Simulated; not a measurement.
Single-point calculation, with input and output: Eu$_{2}$Sn (charge +1) (part 2 of 2)

The same run, continued: Eu$_{2}$Sn (Pnma, 12 atoms in the cell, total charge +1); DFT, PBE, plane waves, PAW, spin-polarised; cutoff 420 eV, 4×6×4 k-mesh, Gaussian smearing of 0.05 eV, collinear spins. The structure derives from a Materials Project entry.

Output, continued
```
  k-point 0 ↑: bands = ["-30.7366", "-30.7306", "-30.7084", "-30.7078", "-30.6127", "-30.6103", "-30.6094", "-30.6064", "-9.8357", "-9.8201", "-9.8170", "-9.7624", "-9.7561", "-9.7535", "-9.7261", "-9.7238", "-9.7178", "-9.7059", "-9.7015", "-9.6798", "-9.6766", "-9.6636", "-9.6633", "-9.6563", "-9.6546", "-9.6542", "-9.6465", "-9.6368", "-9.6286", "-9.6184", "-9.6143", "-9.5388", "-9.5131", "-9.4697", "-9.4668", "-9.4604", "-9.4187", "-9.4086", "-9.4052", "-9.3672", "-9.3477", "-9.3295", "-9.3290", "-9.3196", "-9.3030", "-9.2918", "-9.2561", "-9.2398", "-9.2370", "-9.2329", "-9.2276", "-9.1918", "3.3067", "4.2196", "4.2633", "4.4379", "7.6838", "8.3777", "8.9069", "8.9091", "9.1373", "9.1384", "9.5637", "9.5646", "9.6224", "9.6430", "9.7798", "9.8912", "9.9525", "10.1540", "10.2282", "10.2337", "10.2410", "10.2530", "10.2636", "10.2646", "10.2650", "10.2800", "10.2801", "10.2888", "10.2937", "10.3030", "10.3063", "10.3091", "10.3108", "10.3122", "10.3191", "10.3286", "10.3288", "10.3325", "10.3405", "10.3406", "10.3427", "10.3437", "10.3512", "10.3531", "10.3538", "10.3697", "10.3715", "10.3752", "10.3753", "10.3770", "10.3779", "10.3795", "10.3815", "10.3849", "10.3920", "10.3948", "10.3965", "10.4035", "10.4035", "10.4038", "10.4082", "10.4118", "10.4219", "10.4340", "10.4342", "10.4397", "10.4520", "10.4634", "10.5513", "10.5675", "10.5782", "10.6079", "10.7829", "10.9562", "10.9888", "11.2459", "11.4003", "11.4392", "11.7619", "11.9281", "11.9609", "12.3167", "12.4702", "12.5306", "12.6993", "12.7504", "12.8033", "13.1731", "13.1928", "13.2592", "13.5528", "13.5731", "13.7946", "13.8214", "13.9857", "14.2088", "14.2501", "14.3231", "14.4125", "14.6467"]
  k-point 1 ↑: bands = ["-30.7357", "-30.7315", "-30.7083", "-30.7079", "-30.6120", "-30.6104", "-30.6093", "-30.6071", "-9.8363", "-9.8118", "-9.8006", "-9.7987", "-9.7567", "-9.7528", "-9.7271", "-9.7150", "-9.7144", "-9.6996", "-9.6895", "-9.6869", "-9.6785", "-9.6710", "-9.6629", "-9.6611", "-9.6511", "-9.6472", "-9.6426", "-9.6372", "-9.6308", "-9.6190", "-9.5946", "-9.5381", "-9.5292", "-9.4879", "-9.4801", "-9.4759", "-9.4210", "-9.4102", "-9.4045", "-9.3599", "-9.3389", "-9.3234", "-9.3154", "-9.3054", "-9.2965", "-9.2863", "-9.2586", "-9.2554", "-9.2391", "-9.2293", "-9.2292", "-9.1974", "3.4008", "3.9752", "4.3815", "4.4380", "7.8982", "8.4623", "8.8975", "8.9410", "8.9776", "9.0082", "9.1399", "9.4123", "9.6652", "9.7598", "9.8035", "10.0629", "10.1087", "10.1207", "10.2341", "10.2344", "10.2378", "10.2490", "10.2515", "10.2598", "10.2677", "10.2842", "10.2850", "10.2932", "10.2992", "10.3036", "10.3051", "10.3073", "10.3120", "10.3155", "10.3211", "10.3242", "10.3295", "10.3313", "10.3366", "10.3396", "10.3420", "10.3438", "10.3471", "10.3476", "10.3487", "10.3631", "10.3663", "10.3688", "10.3700", "10.3770", "10.3785", "10.3843", "10.3844", "10.3865", "10.3911", "10.3960", "10.3975", "10.3985", "10.4040", "10.4123", "10.4208", "10.4257", "10.4290", "10.4329", "10.4372", "10.4409", "10.4468", "10.5169", "10.5173", "10.5344", "10.5708", "10.6843", "10.8901", "10.9086", "10.9551", "11.1820", "11.2673", "11.4670", "11.8144", "11.8236", "12.0982", "12.1260", "12.6390", "12.6798", "12.7796", "12.9108", "12.9784", "13.1990", "13.2654", "13.3894", "13.4632", "13.5943", "13.7068", "13.7224", "13.7707", "14.3667", "14.4252", "14.5484", "14.5639", "14.6141"]
  k-point 2 ↑: bands = ["-30.7337", "-30.7337", "-30.7081", "-30.7081", "-30.6109", "-30.6109", "-30.6085", "-30.6085", "-9.8279", "-9.8279", "-9.7878", "-9.7878", "-9.7548", "-9.7548", "-9.7424", "-9.7424", "-9.7001", "-9.7001", "-9.6751", "-9.6751", "-9.6716", "-9.6716", "-9.6598", "-9.6598", "-9.6559", "-9.6559", "-9.6385", "-9.6385", "-9.6310", "-9.6310", "-9.5406", "-9.5406", "-9.5352", "-9.5352", "-9.4943", "-9.4943", "-9.4047", "-9.4047", "-9.3985", "-9.3985", "-9.3094", "-9.3094", "-9.3008", "-9.3008", "-9.2879", "-9.2879", "-9.2588", "-9.2588", "-9.2462", "-9.2462", "-9.2123", "-9.2123", "3.6536", "3.6536", "4.4290", "4.4290", "8.4222", "8.4222", "8.7002", "8.7002", "8.9100", "8.9100", "9.1656", "9.1656", "9.7557", "9.7557", "9.9613", "9.9613", "10.1795", "10.1795", "10.2250", "10.2250", "10.2459", "10.2459", "10.2477", "10.2477", "10.2777", "10.2777", "10.2939", "10.2939", "10.2993", "10.2993", "10.3048", "10.3048", "10.3142", "10.3142", "10.3265", "10.3265", "10.3326", "10.3326", "10.3369", "10.3369", "10.3420", "10.3420", "10.3427", "10.3427", "10.3439", "10.3439", "10.3654", "10.3654", "10.3672", "10.3672", "10.3837", "10.3837", "10.3848", "10.3848", "10.3957", "10.3957", "10.4001", "10.4001", "10.4099", "10.4099", "10.4308", "10.4308", "10.4344", "10.4344", "10.4437", "10.4437", "10.4649", "10.4649", "10.5693", "10.5693", "10.6387", "10.6387", "10.8673", "10.8673", "11.0133", "11.0133", "11.5186", "11.5186", "11.6129", "11.6129", "12.2368", "12.2369", "12.6721", "12.6721", "13.0999", "13.0999", "13.1437", "13.1437", "13.3715", "13.3715", "13.5444", "13.5444", "13.5820", "13.5820", "14.2318", "14.2318", "14.3732", "14.3732", "14.5043", "14.5043"]
  k-point 35 ↓: bands = ["-27.6328", "-27.6328", "-27.6328", "-27.6328", "-27.5603", "-27.5603", "-27.5603", "-27.5603", "-9.6954", "-9.6954", "-9.6954", "-9.6954", "-9.6894", "-9.6894", "-9.6894", "-9.6894", "-9.6809", "-9.6809", "-9.6809", "-9.6809", "-9.6728", "-9.6728", "-9.6728", "-9.6728", "-9.6637", "-9.6637", "-9.6637", "-9.6637", "-7.3992", "-7.3992", "-7.3992", "-7.3992", "-7.3356", "-7.3356", "-7.3356", "-7.3356", "-7.2431", "-7.2431", "-7.2431", "-7.2431", "-6.9906", "-6.9906", "-6.9906", "-6.9906", "-6.9717", "-6.9717", "-6.9717", "-6.9717", "-6.9437", "-6.9437", "-6.9437", "-6.9437", "4.3271", "4.3271", "4.3271", "4.3271", "8.2785", "8.2785", "8.2785", "8.2785", "9.8701", "9.8701", "9.8701", "9.8701", "10.0776", "10.0776", "10.0776", "10.0776", "11.7461", "11.7461", "11.7461", "11.7461", "12.5157", "12.5157", "12.5157", "12.5157", "12.8201", "12.8201", "12.8201", "12.8201", "13.5966", "13.5966", "13.5966", "13.5966", "13.7943", "13.7943", "13.7943", "13.7943", "14.3338", "14.3338", "14.3338", "14.3338", "14.6514", "14.6514", "14.6514", "14.6514", "14.7237", "14.7237", "14.7237", "14.7237", "14.8424", "14.8424", "14.8424", "14.8424", "14.8669", "14.8669", "14.8669", "14.8669", "14.9580", "14.9580", "14.9580", "14.9580", "15.0138", "15.0138", "15.0138", "15.0138", "15.0825", "15.0825", "15.0825", "15.0825", "15.1037", "15.1037", "15.1037", "15.1037", "15.1261", "15.1261", "15.1261", "15.1261", "15.1481", "15.1481", "15.1481", "15.1481", "15.1840", "15.1840", "15.1840", "15.1840", "15.2035", "15.2035", "15.2035", "15.2035", "15.2721", "15.2721", "15.2721", "15.2721", "15.4196", "15.4196", "15.4196", "15.4196", "15.7047", "15.7047", "15.7047", "15.7047"]
```

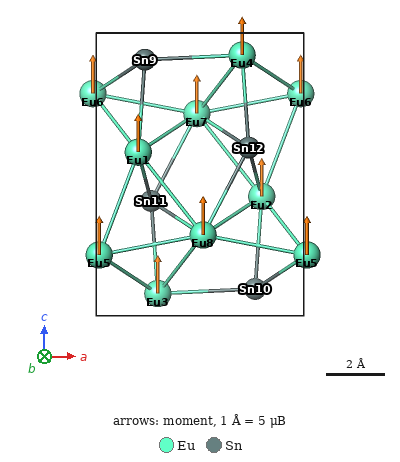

Fig. 1: Magnetic moments of the sites as orange arrows (ball-and-stick view of the cell of the calculation, along the b axis; atoms are numbered from 1 in the order of the input); small moments hardly show. The run is collinear, so the axis drawn is arbitrary. Site moments: Eu5, Eu6, Eu7, Eu8 (6.87 μB); Eu1, Eu2, Eu3, Eu4 (6.76 μB); all 4 Sn atoms (−0.14 μB). They are counted near the atoms and needn't add up to the moment of the cell.

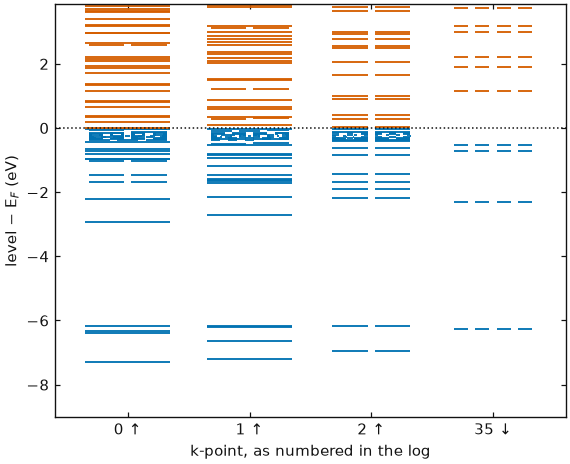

Fig. 2: Kohn–Sham levels near the Fermi level (dotted) at the few k-points that the log prints; levels within 0.02 eV of each other stand side by side. The system is metallic on the full mesh.

The run was set up as follows.

The input
```yaml
crystal:
  lattice:
    - [7.2689442751, 0.0, 0.0]
    - [0.0, 5.4719649702, 0.0]
    - [0.0, 0.0, 9.889095574]
  atoms:
    - { symbol: Eu, position: [0.2028743557, 0.25, 0.5782600416], spin: 7.49 }
    - { symbol: Eu, position: [0.7971256443, 0.75, 0.4217399584], spin: 7.49 }
    - { symbol: Eu, position: [0.2971256443, 0.75, 0.0782600416], spin: 7.49 }
    - { symbol: Eu, position: [0.7028743557, 0.25, 0.9217399584], spin: 7.49 }
    - { symbol: Eu, position: [0.0150734835, 0.25, 0.2147050959], spin: 7.63 }
    - { symbol: Eu, position: [0.9849265165, 0.75, 0.7852949041], spin: 7.63 }
    - { symbol: Eu, position: [0.4849265165, 0.75, 0.7147050959], spin: 7.63 }
    - { symbol: Eu, position: [0.5150734835, 0.25, 0.2852949041], spin: 7.63 }
    - { symbol: Sn, position: [0.2347034488, 0.25, 0.9055891943], spin: -0.14 }
    - { symbol: Sn, position: [0.7652965512, 0.75, 0.0944108057], spin: -0.14 }
    - { symbol: Sn, position: [0.2652965512, 0.75, 0.4055891943], spin: -0.14 }
    - { symbol: Sn, position: [0.7347034488, 0.25, 0.5944108057], spin: -0.14 }
basis:
  ecutwfc: 420
kpoints:
  mp_grid: { grid: [4, 6, 4] }
hamiltonian:
  xc: pbe
scf:
  occupations: { method: gaussian, width: 0.05 }
  lower_state_search: "off"
  mixing: { algorithm: msr1, beta: 0.05, ndim: 4 }
output:
  forces: true
  eigenvalues: true
  stress: true
magnetization:
  spin_polarized: true
total_charge: 1
```

Command:
```bash
dft run input.yaml --threads 8 --pin off --max-ram 14336MiB --backend cpu --events-out ev --progress --plain --runs-dir out
```

Key numbers

| quantity | value |
| --- | --- |
| outcome | converged |
| space group (tolerance 0.01 Å) | Pnma (62) |
| electrons treated | 191 |
| free energy | −94247.1692 eV |
| Fermi energy | 10.599 eV |
| gap on the k-point mesh | none (metallic) |
| net moment of the cell | 55.25 μB |
| integrated absolute moment | 56.68 μB |
| pressure | 1.65 GPa |
| largest force (length of the vector) | 0.012 eV/Å |
| hardware | 8 threads of Arm Neoverse V1, 24 GiB of memory available, shared host |
| wall time | 3 min (CPU time 22 min) |
| peak memory | 4.1 GiB |

Settings noted for this run: scf.mixing.algorithm set to msr1; scf.mixing.beta set to 0.05; scf.mixing.ndim set to 4; total_charge set to 1. The cell is charged and computed with a neutralising background, so its energy and pressure depend on the cell and aren't those of a real crystal.
